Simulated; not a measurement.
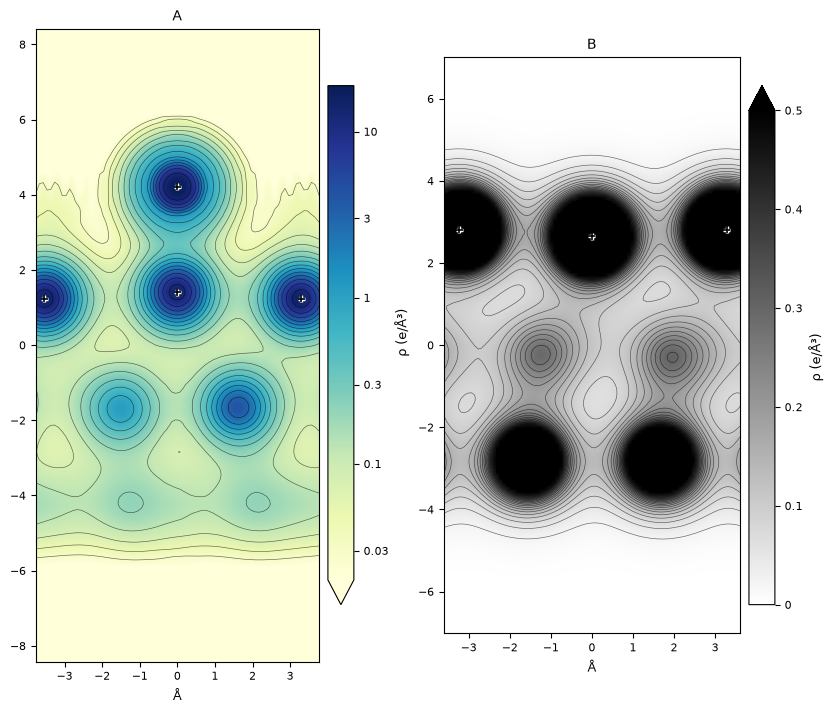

The valence pseudo-density of 2 systems, each on a plane through atoms (crosses mark nuclei in the plane).

Computed with DFT PBE+D3(BJ), scalar-relativistic, plane waves, PAW.

System 1: Sn$_{6}$I (slab), the (100) plane of the calculation cell, a cut from vacuum to vacuum. 

```xyz
14
Lattice="6.5133 0.0000 0.0000 -3.2566 6.0108 0.0000 0.0000 0.0000 24.5687" Properties=species:S:1:pos:R:3 pbc="T T T"
Sn    0.0000    1.7645    8.0000
Sn   -1.6284    4.7698    8.0000
Sn    3.2566    1.7645    8.0000
Sn    1.6283    4.7698    8.0000
Sn    0.2898    3.4912   10.6075
Sn    1.4250    0.4266   10.7883
Sn    3.4647    3.4890   10.5618
Sn    4.7195    0.6002   10.5210
Sn    0.0140    5.3791   13.3567
Sn    1.5750    2.3210   13.4621
Sn    3.2405    5.2629   13.4587
Sn    4.8573    2.3861   13.6273
I     4.7256    2.3227   16.4382
I     1.5075    0.1994   15.9365
```

System 2: Sn (slab), the (010) plane of the calculation cell, a cut from vacuum to vacuum. Not relaxed (largest force component 0.5 eV/Å).

```
Sn
1.0
     6.51328    0.00000    0.00000
    -3.25664    6.01076    0.00000
     0.00000    0.00000   24.56866
Sn
12
Direct
  0.14677 0.29355 0.32562
  0.14677 0.79355 0.32562
  0.64677 0.29355 0.32562
  0.64677 0.79355 0.32562
  0.33490 0.58082 0.43175
  0.25428 0.07098 0.43911
  0.82218 0.58046 0.42989
  0.77453 0.09986 0.42823
  0.44960 0.89491 0.54365
  0.43489 0.38614 0.54794
  0.93531 0.87558 0.54780
  0.94424 0.39697 0.55466
```

Match each panel to its system.

Answer. Panel A is system 1, Sn$_{6}$I: the plane holds Sn and I. Sn–I (2.81 Å): the density is about 0.38 e/Å³ at the midpoint. Panel B is system 2, Sn: the plane holds Sn.

Run times: of two timed runs behind this (PBE+D3(BJ) single point; inputs of 12 to 14 atoms), the shorter needed 12 s of wall time and the longer 14 s, on 4 threads of AMD EPYC 7R43 (Zen 3). Launch command: `dft run input.yaml --threads 4 --pin off --max-ram 10240MiB --backend cpu --events-out ev --progress --plain --runs-dir out`. The hosts were shared, so the times are rough. The program was a development build.
